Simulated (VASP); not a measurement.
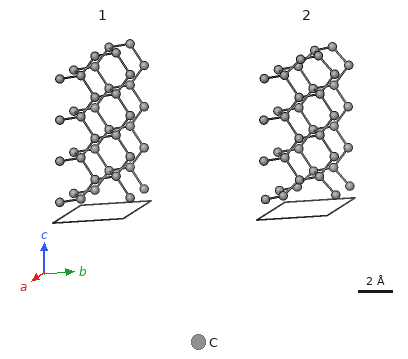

Two geometries of a slab of composition C, drawn at one scale. One is the start of a relaxation, the other its converged end. A ball-and-stick model of the 2 × 1 repeat of the cell, outlined in the plane, without the vacuum (origin shifted), seen slightly off an axis.

Method: VASP 6.6.1, Kohn-Sham DFT of a periodic cell, PBEsol, VASP PAW PBE potentials, recommended. (plane-wave cutoff 520 eV; k-point mesh 12 × 12 × 1; occupations gaussian; smearing width 0.05 eV; no spin polarisation)

**Which geometry has the lower energy?**

Structure 2 is the relaxed one. The run lets the atoms move in a fixed cell. The largest moves relative to the structure's centre, 0.22 Å, are those of C atoms. The cell stays as it was. Near-neighbour distances that change, for instance: C–C 1.544 → 1.432 Å, C–C 1.544 → 1.475 Å, C–C 1.544 → 1.590 Å, C–C 1.544 → 1.505 Å. Bond angles that change, for instance: C–C–C 109.5° → 123.5°, C–C–C 109.5° → 99.8°, C–C–C 109.5° → 113.8°. The energy falls by 1.825 eV per cell of the calculation in 17 geometry steps. Largest force component: 4.4 eV/Å at the start, 0.0071 eV/Å at the end. At step 1 the optimiser overshot: the energy rose above the start, and later steps came back.

The PBEsol relaxation behind this (16 atoms in its input) took 27 min on 8 MPI ranks of Intel Xeon Platinum 8259CL (Skylake/Cascade Lake). The command was `mpirun -np 8 vasp_std > vasp.out`. The host was shared with other jobs, which can slow a run.
